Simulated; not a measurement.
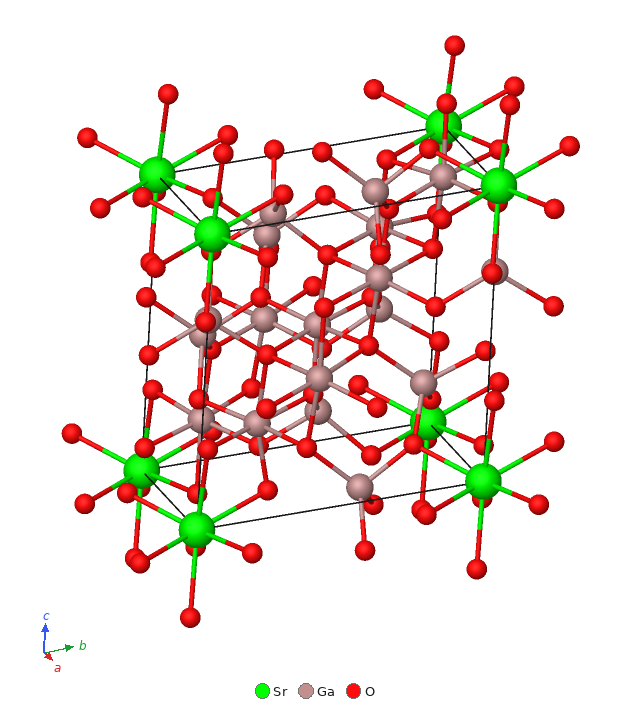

This ball-and-stick model is shown slightly off an axis. The parallelepiped is the simulation cell. Some neighbours outside the box are added.

The cell is given by a = 7.64 Å, b = 7.76 Å, c = 8.52 Å, α = 72.52°, β = 75.43°, γ = 67.19°.

The composition is SrGa₁₅O₂₄.

**What is Sr bonded to?**

Each Sr has seven O at about 2.3 to 3.0 Å.

**What extended units do the bonds make?**

The bonds build a three-dimensional framework.

Starting structure: a structure listed in the Materials Project, repeated into a supercell with a point defect put in. The atoms were relaxed in a fixed cell with the program, DFT PBE, scalar-relativistic, plane waves, PAW.

Time and hardware: the PBE relaxation behind this (40 atoms in its input) took 4.7 min on 8 threads of Arm Neoverse V1, with a peak memory of 3.6 GiB. The host was shared with other jobs. The program was a development build.
